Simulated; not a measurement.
## Electronic structure of Ca15MnO16 (cell with a defect) in real space

Input

```
crystal:
  lattice:
    - [-4.8307861657, 4.8307861657, -4.8307861657]
    - [4.8307861657, -4.8307861657, -4.8307861657]
    - [-4.8307861657, -4.8307861657, 4.8307861657]
  atoms:
    - { symbol: Mn, position: [0.0, 0.25, 0.75], spin: 4.0 }
    - { symbol: Ca, position: [0.75, 0.25, 1.0] }
    - { symbol: Ca, position: [0.5, 0.25, 0.25] }
    - { symbol: Ca, position: [0.25, 0.0, 0.75] }
    - { symbol: Ca, position: [0.25, 0.25, 0.5] }
    - { symbol: Ca, position: [1.0, 1.0, 1.0] }
    - { symbol: Ca, position: [0.75, 0.0, 0.25] }
    - { symbol: Ca, position: [0.5, 0.75, 0.75] }
    - { symbol: Ca, position: [0.5, 0.0, 0.5] }
    - { symbol: Ca, position: [0.25, 0.75, 1.0] }
    - { symbol: Ca, position: [0.0, 0.75, 0.25] }
    - { symbol: Ca, position: [0.75, 0.5, 0.75] }
    - { symbol: Ca, position: [0.75, 0.75, 0.5] }
    - { symbol: Ca, position: [0.5, 0.5, 1.0] }
    - { symbol: Ca, position: [0.25, 0.5, 0.25] }
    - { symbol: Ca, position: [0.0, 0.5, 0.5] }
    - { symbol: O, position: [0.75, 0.25, 0.5] }
    - { symbol: O, position: [0.5, 0.25, 0.75] }
    - { symbol: O, position: [0.25, 0.25, 0.0] }
    - { symbol: O, position: [0.0, 0.0, 0.5] }
    - { symbol: O, position: [0.0, 0.25, 0.25] }
    - { symbol: O, position: [0.75, 0.0, 0.75] }
    - { symbol: O, position: [0.5, 0.0, 0.0] }
    - { symbol: O, position: [0.25, 0.75, 0.5] }
    - { symbol: O, position: [0.25, 0.0, 0.25] }
    - { symbol: O, position: [0.0, 0.75, 0.75] }
    - { symbol: O, position: [0.75, 0.75, 0.0] }
    - { symbol: O, position: [0.5, 0.5, 0.5] }
    - { symbol: O, position: [0.5, 0.75, 0.25] }
    - { symbol: O, position: [0.25, 0.5, 0.75] }
    - { symbol: O, position: [0.0, 0.5, 0.0] }
    - { symbol: O, position: [0.75, 0.5, 0.25] }
  host:
    lattice:
      - [0.0, 2.4153930828, 2.4153930828]
      - [2.4153930828, 0.0, 2.4153930828]
      - [2.4153930828, 2.4153930828, 0.0]
    atoms:
      - { symbol: Ca, position: [0.0, 0.0, 0.0] }
      - { symbol: O, position: [0.5, 0.5, 0.5] }
basis:
  ecutwfc: 420
  xc_grid: 2
kpoints:
  mp_grid: { grid: [2, 2, 2], shift: [0.5, 0.5, 0.5] }
hamiltonian:
  xc: pbe
scf:
  occupations: { method: gaussian, width: 0.01 }
output:
  forces: true
  stress: false
  eigenvalues: true
  populations: true
  charged_corrections:
    defect_position: [0.0, 0.25, 0.75]
    epsilon: [[16.7363, 0.0, 0.0], [0.0, 16.7363, 0.0], [0.0, 0.0, 16.7363]]
  write_density: true
  write_potential: true
  elf: true
  volumetric_format: npy
magnetization:
  spin_polarized: true
relax:
  adjacent_minimum: "off"
  f_tol: 0.025
  max_steps: 45
```

Run with:

```sh
dft run input.yaml --threads 4 --pin off --max-ram 6144MiB --backend cpu --events-out ev --progress --plain --runs-dir out
```

The fields are those of the relaxed geometry.

Spin-polarised.

Level of theory: DFT PBE, scalar-relativistic, plane waves, PAW.

Core electrons are frozen (PAW), and the valence fields are smoothed inside the atomic spheres.

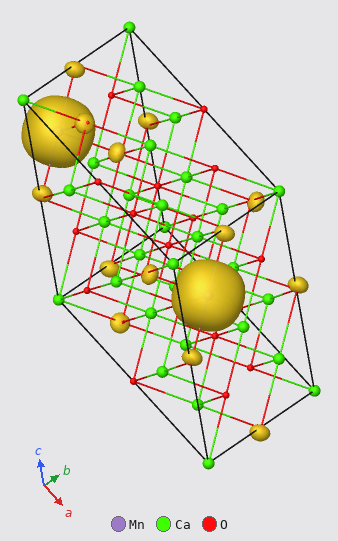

Figure 1. Isosurface of the spin density (up minus down) at +0.05 e/Å³ (yellow), seen slightly off an axis. Sticks mark near contacts.

> Where is the spin, and how is it ordered?

The largest spin moments sit on Mn: +4.3 μB in one cell of 32 atoms: a single local moment. The cell of the calculation (32 atoms) carries 5.0 μB of net spin moment.

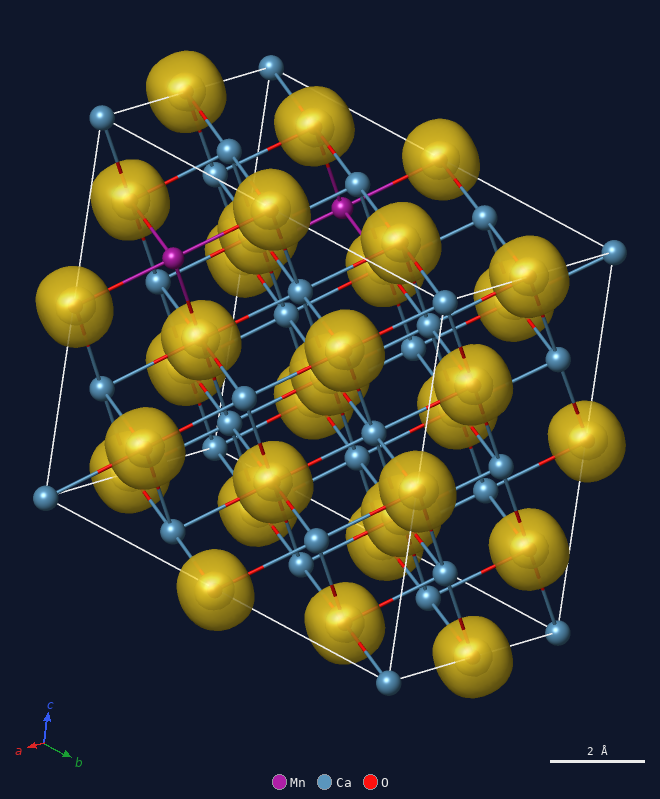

Figure 2. Isosurface of the ELF at 0.75 (yellow), seen slightly off an axis. Core shells and regions of very low density are left out. Sticks mark near contacts.

> Describe the localisation domains.

At this value the surface marks out 16 regions wrapped around O (the valence shell of each), counted in one cell of 32 atoms. Regions shared between cells count once. Profiles from the grid: Mn–O (2.37 Å): the ELF peaks at about 0.80 in the valence shell of O, 0.6 Å from its nucleus, and is about 0.15 at the midpoint (no localised pair shows between them). Ca–O (2.40 Å): the ELF peaks at about 0.85 in the valence shell of O, 0.6 Å from its nucleus, and is about 0.10 at the midpoint: a closed-shell, largely ionic contact.

> Metal or insulator at this level of theory?

It is gapped, with a Kohn–Sham gap of 2.2 eV at the computed k-points (the band edges may lie off the mesh, which would make the gap smaller).

Cost: the PBE relaxation behind this (32 atoms in its input) took 48 s on 4 threads of Arm Neoverse V1, with a peak memory of 1.6 GiB. The machine was shared with other jobs. The program was a development build.
